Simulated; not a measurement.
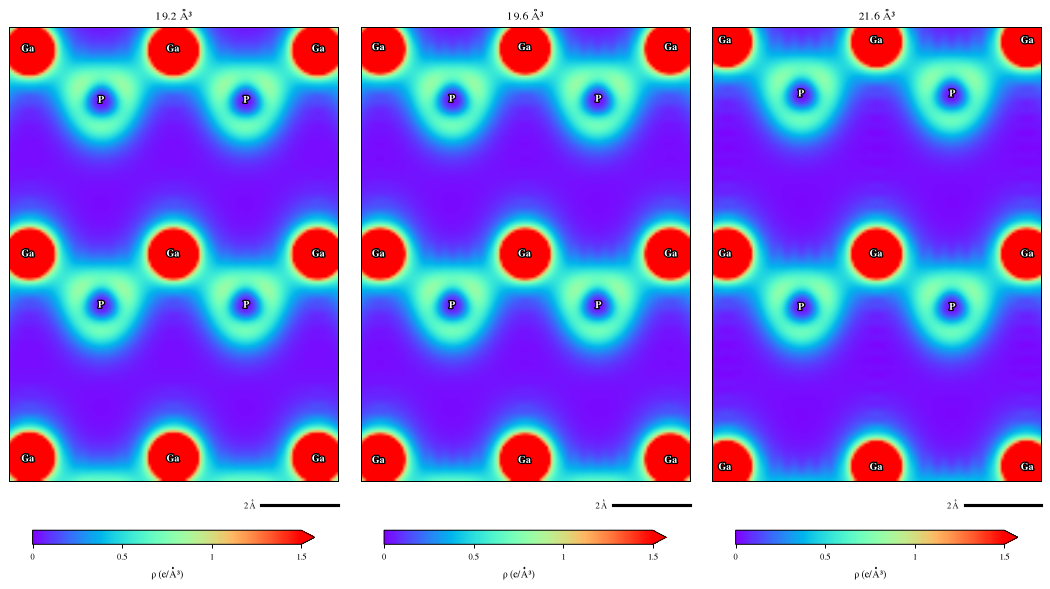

AlGaP$_{2}$. The valence pseudo-density of cells scaled evenly to different volumes (given per atom above each panel), on the (010) plane of each (indices in the axes of the cell below), at one length scale and on one colour scale.

A structure from a database of computed crystals, not necessarily the ambient phase.

Computed with Kohn-Sham DFT of a periodic cell, PBE, built-in PAW.

Core electrons are frozen (PAW), and the valence fields are smoothed inside the atomic spheres.

The largest cell:

```
CELL_PARAMETERS angstrom
3.94131 0.00000 0.00000
0.00000 3.94131 0.00000
0.00000 0.00000 5.56261
ATOMIC_POSITIONS crystal
Ga 0.00000 0.00000 0.00000
P 0.50000 0.00000 0.74961
P 0.00000 0.50000 0.25039
Al 0.50000 0.50000 0.50000
```

| volume (Å³/atom) | Ga–P contact in the plane (Å) | ρ at its midpoint (e/Å³) | pressure (GPa) | gap on the mesh (eV) | 
| --- | --- | --- | --- | --- |
| 19.16 | 2.318 | 0.578 | 8.3 | 1.52 | 
| 19.56 | 2.335 | 0.565 | 6.0 | 1.56 | 
| 20.38 | 2.367 | ? | ? | ? | 
| 21.60 | 2.413 | 0.503 | −2.5 | 1.70 | 

What values belong in the row with question marks?

Answer. Over the known rows ln ρ falls by 1.47 per Å of Ga–P distance (a least-squares line), which gives 0.538 e/Å³ at 2.367 Å; the calculation gives 0.538 e/Å³. For the pressure, a straight line in volume between the neighbouring rows gives 2.6 GPa; the calculation gives 2.1, lower because pressure rises ever faster on compression. For the gap on the mesh, a straight line in volume between the neighbouring rows gives 1.62 eV; the calculation gives 1.63.

Run times: 4 timed runs behind this (PBE single point; inputs of 4 atoms) took 3.8 to 4.4 s of wall time each, on 2 threads of Intel Xeon at 2.7 GHz. Launch command: `dft run input.yaml --threads 2 --pin off --max-ram 5120MiB --backend cpu --events-out ev --progress --plain --runs-dir out`. The hosts were shared, and the program was a development build.
